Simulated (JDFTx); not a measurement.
## Geometry relaxation, with input and output: NbRu (part 2 of 2)

NbRu (Pm-3m, 2 atoms in the cell); Kohn-Sham DFT of a periodic cell, r2SCAN, SG15-PBE-1.2, no spin polarisation (JDFTx 1.7.0 (patched build)); cutoff 1088.45 eV, 3×3×3 k-mesh, fermi-dirac of 0.05 eV. The structure derives from an entry of the Crystallography Open Database. The settings are looser than a standard set-up, so the numbers are not reference values.

Geometry of the input (Å; fractional positions):
```
3.1840  0.0000  0.0000
0.0000  3.1840  0.0000
0.0000  0.0000  3.1840
Ru 0.5000  0.5000  0.5000
Nb 0.0000  0.0000  0.0000
```

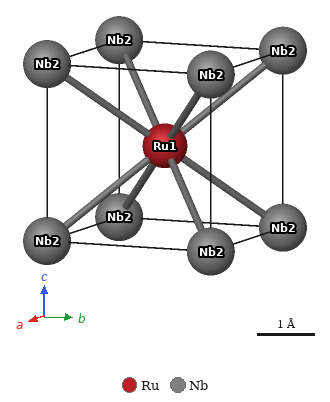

**Figure 1.** The geometry at step 2 of the log (ball-and-stick view of the cell of the calculation, seen slightly off an axis; atoms are numbered from 1 in the order of the input).

Log, continued
```
# Stress tensor in Cartesian coordinates [Eh/a0^3]:
[  0.000229398            0            0  ]
[            0  0.000229398            0  ]
[            0            0  0.000229398  ]

# Ionic positions in cartesian coordinates:
ion Ru   3.003616053235407   3.003616053235407   3.003616053235407 1
ion Nb   0.000000000000000   0.000000000000000   0.000000000000000 1

# Forces in Cartesian coordinates:
force Ru   0.000000000000000   0.000000000000000  -0.000000000000000 1
force Nb   0.000000000000000  -0.000000000000000  -0.000000000000000 1

# Energy components:
   Eewald =     -128.1336200288211558
       EH =       23.0500834327898083
     Eloc =      -85.9439856972693548
      Enl =        8.4300550839779387
      Exc =      -16.7695461770536944
       KE =       47.9459092348085463
-------------------------------------
     Etot =     -151.4211041515679028
       TS =        0.0010854717719428
-------------------------------------
        F =     -151.4221896233398468

LatticeMinimize: Iter:   1  F: -151.422189623339847  |grad|_K:  1.432e-02  alpha:  1.000e+00  linmin: -1.000e+00

-------- Electronic minimization -----------
Will mix electronic and kinetic density at each iteration.
	FillingsUpdate:  mu: +0.769632920  nElectrons: 29.000000
	FillingsUpdate:  mu: +0.804681598  nElectrons: 29.000000
SCF: Cycle:  0   F: -151.398903676732914   dF: +6.808e-03   |Residual|: 5.338e-01   |deigs|: 8.157e-04
	FillingsUpdate:  mu: +0.800461226  nElectrons: 29.000000
SCF: Cycle:  1   F: -151.392999402946629   dF: +5.904e-03   |Residual|: 2.854e-01   |deigs|: 2.705e-02
	FillingsUpdate:  mu: +0.795793702  nElectrons: 29.000000
SCF: Cycle:  2   F: -151.414667361973130   dF: -2.167e-02   |Residual|: 2.092e-01   |deigs|: 1.704e-02
	FillingsUpdate:  mu: +0.795041532  nElectrons: 29.000000
SCF: Cycle:  3   F: -151.422864282711060   dF: -8.197e-03   |Residual|: 1.223e-02   |deigs|: 7.261e-03
	FillingsUpdate:  mu: +0.795291527  nElectrons: 29.000000
SCF: Cycle:  4   F: -151.422853122651532   dF: +1.116e-05   |Residual|: 1.164e-02   |deigs|: 4.630e-04
	FillingsUpdate:  mu: +0.795534283  nElectrons: 29.000000
SCF: Cycle:  5   F: -151.422873461204347   dF: -2.034e-05   |Residual|: 1.883e-03   |deigs|: 4.123e-04
	FillingsUpdate:  mu: +0.795448070  nElectrons: 29.000000
SCF: Cycle:  6   F: -151.422874685205784   dF: -1.224e-06   |Residual|: 6.801e-04   |deigs|: 1.271e-04
	FillingsUpdate:  mu: +0.795432255  nElectrons: 29.000000
SCF: Cycle:  7   F: -151.422874707824235   dF: -2.262e-08   |Residual|: 2.087e-04   |deigs|: 1.764e-05
	FillingsUpdate:  mu: +0.795443554  nElectrons: 29.000000
SCF: Cycle:  8   F: -151.422874713873057   dF: -6.049e-09   |Residual|: 9.582e-05   |deigs|: 1.890e-05
	FillingsUpdate:  mu: +0.795439418  nElectrons: 29.000000
SCF: Cycle:  9   F: -151.422874715863060   dF: -1.990e-09   |Residual|: 5.635e-05   |deigs|: 8.662e-06
	FillingsUpdate:  mu: +0.795439163  nElectrons: 29.000000
SCF: Cycle: 10   F: -151.422874716384968   dF: -5.219e-10   |Residual|: 3.306e-05   |deigs|: 7.225e-07
	FillingsUpdate:  mu: +0.795439382  nElectrons: 29.000000
SCF: Cycle: 11   F: -151.422874716650227   dF: -2.653e-10   |Residual|: 1.772e-05   |deigs|: 6.358e-07
SCF: Converged (|Delta E|<1.000000e-09 for 2 iters).

Setting wave functions to eigenvectors of Hamiltonian
# Lattice vectors:
R =
[      5.95149            0            0  ]
[            0      5.95149            0  ]
[            0            0      5.95149  ]
unit cell volume = 210.803

# Strain tensor in Cartesian coordinates:
[   -0.0108697            0            0  ]
[            0   -0.0108697            0  ]
[            0            0   -0.0108697  ]

# Stress tensor in Cartesian coordinates [Eh/a0^3]:
[ -5.76719e-06            0            0  ]
[            0 -5.76719e-06            0  ]
[            0            0 -5.76719e-06  ]

# Ionic positions in cartesian coordinates:
ion Ru   2.975743157224854   2.975743157224854   2.975743157224854 1
ion Nb   0.000000000000000   0.000000000000000   0.000000000000000 1

# Forces in Cartesian coordinates:
force Ru  -0.000000000000000   0.000000000000000  -0.000000000000000 1
force Nb   0.000000000000000  -0.000000000000000  -0.000000000000000 1

# Energy components:
   Eewald =     -129.3338093186285391
       EH =       22.5510573081277244
     Eloc =      -84.3076202322768467
      Enl =        8.4398982868364882
      Exc =      -16.8027856758876268
       KE =       48.0314691388456438
-------------------------------------
     Etot =     -151.4217904929831775
       TS =        0.0010842236670514
-------------------------------------
        F =     -151.4228747166502274

LatticeMinimize: Iter:   2  F: -151.422874716650227  |grad|_K:  3.500e-04  alpha:  1.000e+00  linmin:  1.000e+00

-------- Electronic minimization -----------
Will mix electronic and kinetic density at each iteration.
	FillingsUpdate:  mu: +0.795439382  nElectrons: 29.000000
	FillingsUpdate:  mu: +0.794645624  nElectrons: 29.000000
SCF: Cycle:  0   F: -151.422861545148749   dF: +4.960e-06   |Residual|: 1.176e-02   |deigs|: 3.889e-07
	FillingsUpdate:  mu: +0.794735159  nElectrons: 29.000000
SCF: Cycle:  1   F: -151.422857801067011   dF: +3.744e-06   |Residual|: 6.774e-03   |deigs|: 6.259e-04
	FillingsUpdate:  mu: +0.794851692  nElectrons: 29.000000
SCF: Cycle:  2   F: -151.422871395460106   dF: -1.359e-05   |Residual|: 4.417e-03   |deigs|: 3.919e-04
	FillingsUpdate:  mu: +0.794866437  nElectrons: 29.000000
SCF: Cycle:  3   F: -151.422875098746971   dF: -3.703e-06   |Residual|: 3.197e-04   |deigs|: 1.598e-04
	FillingsUpdate:  mu: +0.794859748  nElectrons: 29.000000
SCF: Cycle:  4   F: -151.422875110437900   dF: -1.169e-08   |Residual|: 2.107e-04   |deigs|: 1.038e-05
	FillingsUpdate:  mu: +0.794851438  nElectrons: 29.000000
SCF: Cycle:  5   F: -151.422875121670018   dF: -1.123e-08   |Residual|: 4.625e-05   |deigs|: 1.230e-05
	FillingsUpdate:  mu: +0.794851161  nElectrons: 29.000000
SCF: Cycle:  6   F: -151.422875122133831   dF: -4.638e-10   |Residual|: 2.717e-05   |deigs|: 1.682e-06
	FillingsUpdate:  mu: +0.794850927  nElectrons: 29.000000
SCF: Cycle:  7   F: -151.422875122484072   dF: -3.502e-10   |Residual|: 8.472e-06   |deigs|: 6.743e-07
SCF: Converged (|Delta E|<1.000000e-09 for 2 iters).

Setting wave functions to eigenvectors of Hamiltonian
# Lattice vectors:
R =
[      5.95274            0            0  ]
[            0      5.95274            0  ]
[            0            0      5.95274  ]
unit cell volume = 210.936

# Strain tensor in Cartesian coordinates:
[   -0.0106618            0            0  ]
[            0   -0.0106618            0  ]
[            0            0   -0.0106618  ]

# Stress tensor in Cartesian coordinates [Eh/a0^3]:
[  -3.0662e-07            0            0  ]
[            0  -3.0662e-07            0  ]
[            0            0  -3.0662e-07  ]

# Ionic positions in cartesian coordinates:
ion Ru   2.976368608280548   2.976368608280548   2.976368608280548 1
ion Nb   0.000000000000000   0.000000000000000   0.000000000000000 1

# Forces in Cartesian coordinates:
force Ru   0.000000000000000   0.000000000000000  -0.000000000000000 1
force Nb  -0.000000000000000  -0.000000000000000  -0.000000000000000 1

# Energy components:
   Eewald =     -129.3066312441964669
       EH =       22.5622250553448751
     Eloc =      -84.3444836888605352
      Enl =        8.4396771537757935
      Exc =      -16.8020176538838832
       KE =       48.0294395017366114
-------------------------------------
     Etot =     -151.4217908760836053
       TS =        0.0010842464004585
-------------------------------------
        F =     -151.4228751224840721

LatticeMinimize: Iter:   3  F: -151.422875122484072  |grad|_K:  1.862e-05  alpha:  1.000e+00  linmin: -1.000e+00

-------- Electronic minimization -----------
Will mix electronic and kinetic density at each iteration.
	FillingsUpdate:  mu: +0.794850927  nElectrons: 29.000000
	FillingsUpdate:  mu: +0.794809454  nElectrons: 29.000000
SCF: Cycle:  0   F: -151.422875085064391   dF: +1.451e-08   |Residual|: 6.113e-04   |deigs|: 1.058e-09
	FillingsUpdate:  mu: +0.794813758  nElectrons: 29.000000
SCF: Cycle:  1   F: -151.422875074758963   dF: +1.031e-08   |Residual|: 3.580e-04   |deigs|: 3.298e-05
	FillingsUpdate:  mu: +0.794819910  nElectrons: 29.000000
SCF: Cycle:  2   F: -151.422875113537259   dF: -3.878e-08   |Residual|: 2.287e-04   |deigs|: 2.054e-05
	FillingsUpdate:  mu: +0.794820933  nElectrons: 29.000000
SCF: Cycle:  3   F: -151.422875123148543   dF: -9.611e-09   |Residual|: 1.374e-05   |deigs|: 8.502e-06
	FillingsUpdate:  mu: +0.794820522  nElectrons: 29.000000
SCF: Cycle:  4   F: -151.422875123178841   dF: -3.030e-11   |Residual|: 1.036e-05   |deigs|: 6.873e-07
	FillingsUpdate:  mu: +0.794820090  nElectrons: 29.000000
SCF: Cycle:  5   F: -151.422875123198423   dF: -1.958e-11   |Residual|: 2.466e-06   |deigs|: 6.348e-07
SCF: Converged (|Delta E|<1.000000e-09 for 2 iters).

Setting wave functions to eigenvectors of Hamiltonian
# Lattice vectors:
R =
[       5.9528            0            0  ]
[            0       5.9528            0  ]
[            0            0       5.9528  ]
unit cell volume = 210.943

# Strain tensor in Cartesian coordinates:
[    -0.010651            0            0  ]
[            0    -0.010651            0  ]
[            0            0    -0.010651  ]

# Stress tensor in Cartesian coordinates [Eh/a0^3]:
[  4.17738e-08            0            0  ]
[            0  4.17738e-08            0  ]
[            0            0  4.17738e-08  ]

# Ionic positions in cartesian coordinates:
ion Ru   2.976401119571534   2.976401119571534   2.976401119571534 1
ion Nb   0.000000000000000   0.000000000000000   0.000000000000000 1

# Forces in Cartesian coordinates:
force Ru   0.000000000000000   0.000000000000000   0.000000000000000 1
force Nb   0.000000000000000   0.000000000000000  -0.000000000000000 1

# Energy components:
   Eewald =     -129.3052188251881773
       EH =       22.5628156575441352
     Eloc =      -84.3464187379041448
      Enl =        8.4396668676938429
      Exc =      -16.8019791881012708
       KE =       48.0293433504973706
-------------------------------------
     Etot =     -151.4217908754582709
       TS =        0.0010842477401616
-------------------------------------
        F =     -151.4228751231984234

LatticeMinimize: Iter:   4  F: -151.422875123198423  |grad|_K:  2.537e-06  alpha:  1.000e+00  linmin:  1.000e+00
LatticeMinimize: Converged (|Delta F|<1.000000e-06 for 2 iters).

Dumping 'run.eigStats' ...
	eMin: -2.000008 at state 0 ( [ +0.000000 +0.000000 +0.000000 ] spin 0 )
	HOMO: +0.793883 at state 2 ( [ +0.000000 +0.333333 +0.333333 ] spin 0 )
	mu  : +0.794820
	LUMO: +0.811235 at state 1 ( [ +0.000000 +0.000000 +0.333333 ] spin 0 )
	eMax: +1.332692 at state 1 ( [ +0.000000 +0.000000 +0.333333 ] spin 0 )
	HOMO-LUMO gap: +0.017351
	Optical gap  : +0.022959 at state 2 ( [ +0.000000 +0.333333 +0.333333 ] spin 0 )
Done!
```

Trajectory as extended XYZ (Å, eV, eV/Å), 5 frames, from step=0 to step=4
```
2
Lattice="3.1840 0.0000 0.0000 0.0000 3.1840 0.0000 0.0000 0.0000 3.1840" Properties=species:S:1:pos:R:3:forces:R:3 step=0 energy=-4120.40062
Ru    1.5920    1.5920    1.5920    0.0000   0.0000   0.0000
Nb    0.0000    0.0000    0.0000    0.0000   0.0000   0.0000
2
Lattice="3.1789 0.0000 0.0000 0.0000 3.1789 0.0000 0.0000 0.0000 3.1789" Properties=species:S:1:pos:R:3:forces:R:3 step=1 energy=-4120.40769
Ru    1.5894    1.5894    1.5894    0.0000   0.0000   0.0000
Nb    0.0000    0.0000    0.0000    0.0000   0.0000   0.0000
2
Lattice="3.1494 0.0000 0.0000 0.0000 3.1494 0.0000 0.0000 0.0000 3.1494" Properties=species:S:1:pos:R:3:forces:R:3 step=2 energy=-4120.42633
Ru    1.5747    1.5747    1.5747    0.0000   0.0000   0.0000
Nb    0.0000    0.0000    0.0000    0.0000   0.0000   0.0000
2
Lattice="3.1501 0.0000 0.0000 0.0000 3.1501 0.0000 0.0000 0.0000 3.1501" Properties=species:S:1:pos:R:3:forces:R:3 step=3 energy=-4120.42634
Ru    1.5750    1.5750    1.5750    0.0000   0.0000   0.0000
Nb    0.0000    0.0000    0.0000    0.0000   0.0000   0.0000
2
Lattice="3.1501 0.0000 0.0000 0.0000 3.1501 0.0000 0.0000 0.0000 3.1501" Properties=species:S:1:pos:R:3:forces:R:3 step=4 energy=-4120.42634
Ru    1.5750    1.5750    1.5750    0.0000   0.0000   0.0000
Nb    0.0000    0.0000    0.0000    0.0000   0.0000   0.0000
```

Summary

```csv
quantity,value
outcome,converged
space group (tolerance 0.01 Å),Pm-3m (221)
electrons treated,29
free energy,−4120.4263 eV
Fermi energy,21.628 eV
gap on the k-point mesh,none (metallic)
pressure,0.00 GPa
final volume,31.26 Å³
largest force (length of the vector) at the end,under 0.001 eV/Å
final cell,"a = 3.150 Å, b = 3.150 Å, c = 3.150 Å, α = 90.00°, β = 90.00°, γ = 90.00°"
hardware,"1 thread of AMD EPYC (Zen 5), 32 GiB of memory available, shared host"
```

Settings noted for this run: functional set to r2SCAN. The settings depart from the standard set-up of this series, which can bear on the numbers. Points of doubt noted for this run: coarse mesh; metagga forces on grid.
